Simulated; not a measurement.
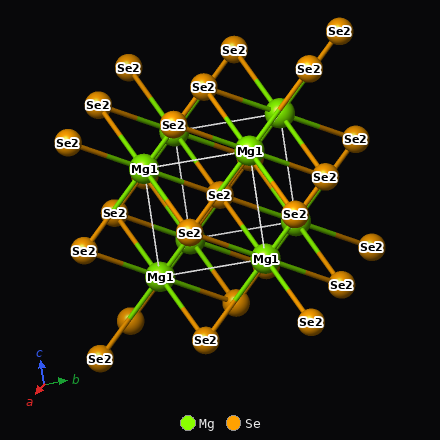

The system is MgSe (Fm-3m, No. 225; 2 atoms in the cell); the picture shows the reference structure. The cell is strained homogeneously, by one strain along x and y and another along z, with fractional coordinates fixed (x, y and z along the cube axes). The first coordinate is: strain along x and y; the second: strain along z. The grid has 5 × 5 points. Energies: meV/atom, counted from the lowest grid point. The reference cell is the one listed in the database, not relaxed at this level. Method: DFT LDA, scalar-relativistic, plane waves, PAW. Settings: cutoff 420 eV, k-mesh 8×8×8, gaussian smearing 0.05 eV, no spin polarisation.

Its coordinates:

```xyz
2
Lattice="0.0000 2.7255 2.7255 2.7255 0.0000 2.7255 2.7255 2.7255 0.0000" Properties=species:S:1:pos:R:3 pbc="T T T"
Mg    0.0000    0.0000    0.0000
Se    2.7255    2.7255    2.7255
```

Range: strain along x and y from −5.0 to 5.0 %; strain along z from −5.0 to 5.0 %.

**What will the energy surface look like?**

The lowest grid point is at strain along x and y = 0.0 %, strain along z = −2.5 %. The bottom of the well lies between grid points, at about strain along x and y = −1.1 %, strain along z = −1.1 %, about 2.8 meV/atom lower on the interpolated surface. It is the only kind of minimum in the scanned range. The highest grid point, strain along x and y = 5.0 %, strain along z = 5.0 %, lies 117 meV/atom above the lowest. Round the minimum the valley is somewhat tilted: raising strain along x and y shifts the best value of strain along z downwards (coupling k₁₂/√(k₁₁k₂₂) about 0.3). The gap on the k-mesh is 1.6 eV at the lowest point and runs from 1.3 to 1.9 eV over the map.

```tsv
strain along z ↓, strain along x and y →	−5.0	−2.5	0.0	2.5	5.0
5.0	40	19	30	65	117
2.5	33	7	13	42	89
0.0	32	1	2	26	68
−2.5	42	5	0	19	55
−5.0	64	22	11	23	54
```

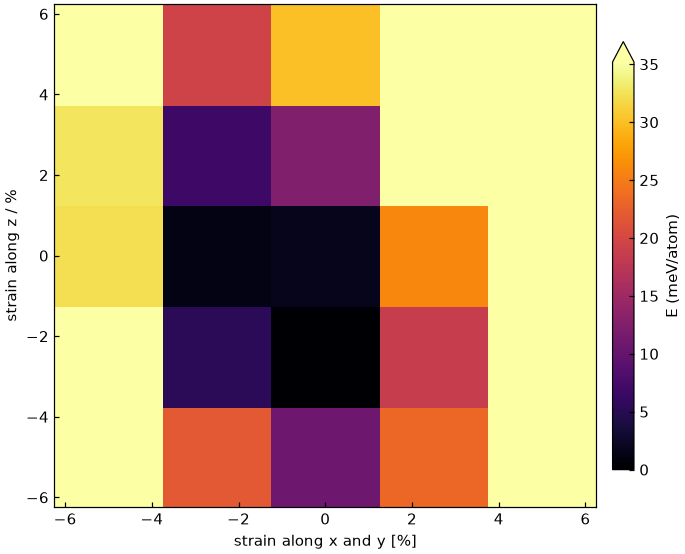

The picture shows one coloured cell a grid point, one colour for all values above the top of the scale.
